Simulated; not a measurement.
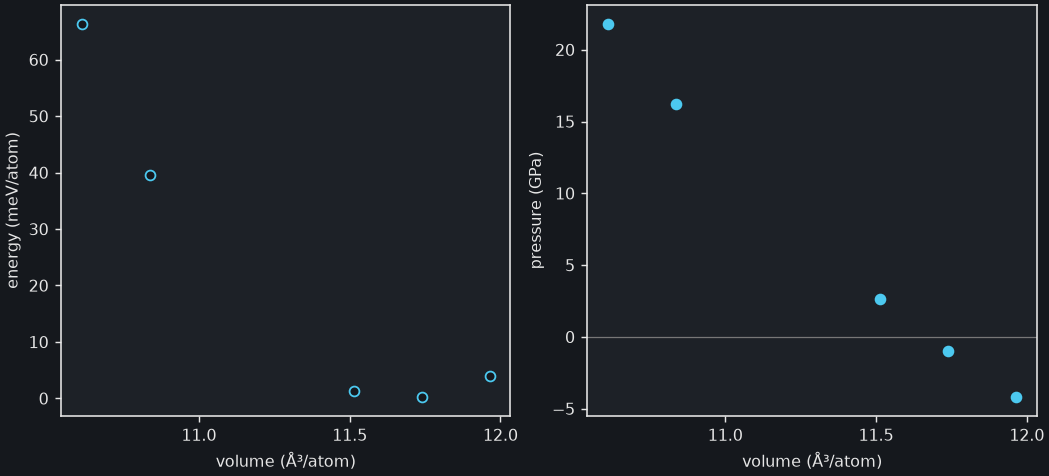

Plotted: energy and pressure against volume for SiNi, space group Pmmn (No. 59).

Cell as given: a = 2.943 Å, b = 3.280 Å, c = 4.677 Å, α = 90.00°, β = 90.00°, γ = 90.00°; 4 atoms.

Method: all-electron LAPW DFT, collinear spins; energies at scaled volumes of the given cell, shape and fractions fixed, counted from the fit's minimum, third-order Birch-Murnaghan fit. Level: PBE, collinear spin.

k mesh 9×8×6; occupations Fermi–Dirac; smearing width 0.05 eV; potentials all electron LAPW, scalar relativistic; program settings basis error eV/atom 0.001.

The points at volume 11.06 Å³/atom and 11.29 Å³/atom are left out of the plot. What values does the calculation give there?

```tsv
volume (Å³/atom)	energy (meV/atom)	pressure (GPa)
11.06	20.42	11.20
11.29	7.88	6.69
```

Limits of the calculation: the program warns: seeded moment not kept; the atomic fractions, and in a volume scan the shape, are frozen while scaling, which makes layered, chain and framework solids too stiff.

Time and hardware: the PBE equation of state behind this (4 atoms in its input) took 4.3 min of wall time on 4 threads of Arm Neoverse V2. The host was shared with other jobs. The program was a development build.
